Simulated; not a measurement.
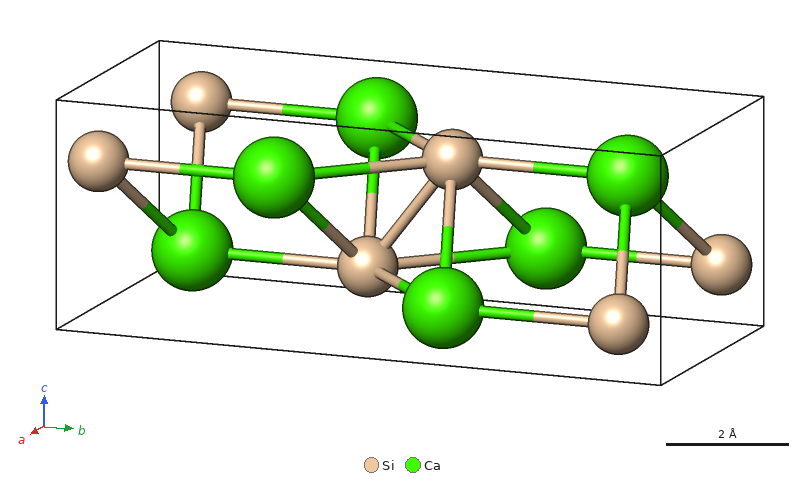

We look at a ball-and-stick model of the crystal slightly off an axis. The conventional unit cell is drawn as a box.

The box has a = 4.557 Å, b = 10.718 Å, c = 3.882 Å, α = 90.00°, β = 90.00°, γ = 90.00°.

Bond cut-offs: Ca–Si up to 3.73 Å, Si–Si up to 2.58 Å (cut-off distances).

Formula?

CaSi. The cell holds 4 Ca, 4 Si, counting shared atoms by their share.

Which Bravais lattice does it have?

Base-centred orthorhombic.

Name the space group.

Cmcm (No. 63), with Si on 4c and Ca on 4c.

Where the cell comes from: a structure as deposited in the Crystallography Open Database, scaled to 97.9 % of the listed volume. No relaxation was applied. It went into a calculation with the program.

Time and hardware: the run behind this (4 atoms in its input) took 71 s (wall time) on one thread (processor not recorded). The program was a development build.
